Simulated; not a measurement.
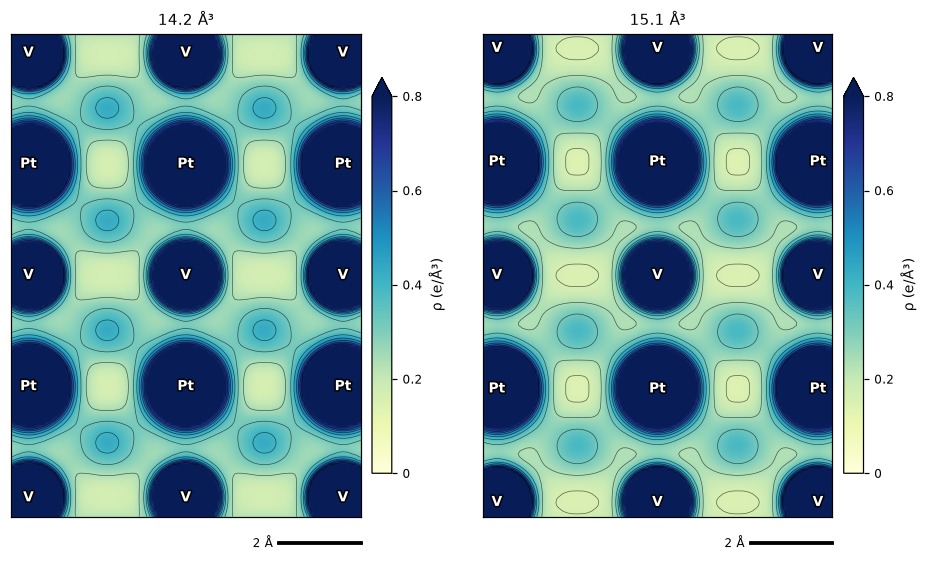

VPt₃. The valence pseudo-density of cells scaled evenly to different volumes (given per atom above each panel), on the (101) plane of each (indices in the axes of the cell below), at one length scale and on one colour scale.

Spin-polarised.

The calculation used an electronic-structure code, DFT PBE, scalar-relativistic, plane waves, PAW.

In a PAW calculation such maps are meaningful between the atoms, not at the nuclei.

The largest cell:

```cif
data_structure
_symmetry_space_group_name_H-M 'P 1'
_symmetry_Int_Tables_number 1
_cell_length_a 3.9191
_cell_length_b 3.9191
_cell_length_c 3.9191
_cell_angle_alpha 90.000
_cell_angle_beta 90.000
_cell_angle_gamma 90.000
_cell_volume 60.19
loop_
_atom_site_label
_atom_site_type_symbol
_atom_site_fract_x
_atom_site_fract_y
_atom_site_fract_z
_atom_site_occupancy
V1 V 0.00000 0.00000 0.00000 1
Pt1 Pt 0.00000 0.50000 0.50000 1
Pt2 Pt 0.50000 0.00000 0.50000 1
Pt3 Pt 0.50000 0.50000 0.00000 1
```

| volume (Å³/atom) | V–Pt contact in the plane (Å) | ρ at its midpoint (e/Å³) | pressure (GPa) | largest moment (μB) | 
| --- | --- | --- | --- | --- |
| 14.15 | 2.715 | 0.341 | 17.4 | 1.38 | 
| 14.60 | 2.743 | ? | ? | ? | 
| 15.05 | 2.771 | 0.308 | 0.0 | 1.45 | 

Estimate the missing row, and compare with the calculation.

Answer. Over the known rows ln ρ falls by 1.82 per Å of V–Pt distance (the line through the two), which gives 0.324 e/Å³ at 2.743 Å; the calculation gives 0.324 e/Å³. For the pressure, a straight line in volume between the neighbouring rows gives 8.7 GPa; the calculation gives 7.9, lower because pressure rises ever faster on compression. For the largest moment, a straight line in volume between the neighbouring rows gives 1.41 μB; the calculation gives 1.42.

Timing: 3 timed runs behind this (inputs of 4 atoms) needed 21 to 57 s of wall time each, on one thread of Intel Xeon 6975P-C (Granite Rapids). Launch command: `dft run input.yaml --threads 1 --pin off --max-ram 2560MiB --backend cpu --events-out ev --progress --plain --runs-dir out`. The hosts were shared, so the times are rough. The program was a development build.
